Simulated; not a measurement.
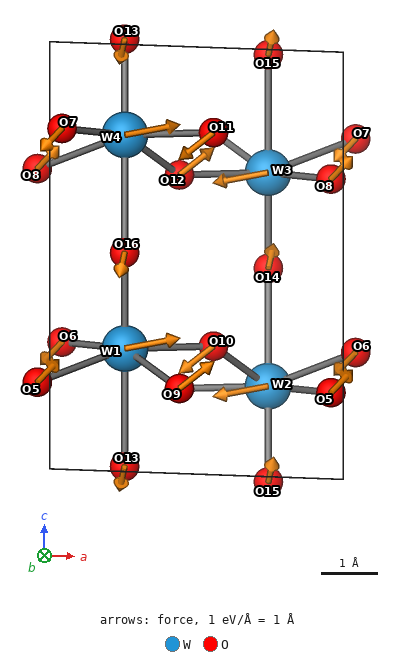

Starting geometry of crystalline WO$_{3}$ (set up in P2_1/c) with the computed forces as orange arrows. A ball-and-stick model of the cell of the calculation, seen along the b axis.

Method: DFT, PBE, plane-wave PAW, default files, scalar-relativistic, frozen cores. Set-up: plane-wave cutoff 420 eV; k-point mesh 4 × 4 × 3; occupations fermi dirac; smearing width 0.02 eV; no spin polarisation; potentials kind: paw, frozen_core: stored; atoms relaxed in a fixed cell; force threshold 0.02 eV/Å; at most 60 steps.

> Is this structure relaxed? If not, where do the atoms go?

It isn't relaxed: the largest force vector, on W atoms, is 1.07 eV/Å. The final displacements follow the starting forces only in part (cosine between the two patterns 0.65). The largest moves, 0.081 Å, are those of O9, O10, O11 and O12. O11 goes roughly along [−1 0 −1]. By element the largest moves are O 0.081 Å, W 0.031 Å. The cell stays as it was. Near-neighbour distances that change, for instance: W1–O5 2.050 → 1.995 Å, W1–O6 1.792 → 1.829 Å, W1–O13 2.134 → 2.162 Å, W1–O9 2.015 → 1.988 Å. Bond angles that change, for instance: W3–O12–W4 145.0° → 149.6°, O12–W4–O16 76.3° → 79.9°, O8–W4–O12 78.9° → 82.4°. The space group stays P2_1/c (No. 14). Over 4 accepted moves (6 points after the start) the energy falls by 0.249 eV per cell of the calculation. The largest force component goes from 1 to 0.011 eV/Å. The line search rejected the trial step at point 3 of the run, counted from 0. 1 step only repeated the SCF at the same geometry.

Cost: the run behind this (16 atoms in its input) needed 55 s (wall time) on one thread of AMD EPYC 9R14 (Zen 4), with a peak memory of 0.63 GiB. Command: `dft run input.yaml --threads 1 --pin off --max-ram 3072MiB --backend cpu --events-out ev --progress --plain --runs-dir out`. The host was shared, and the program was a development build.
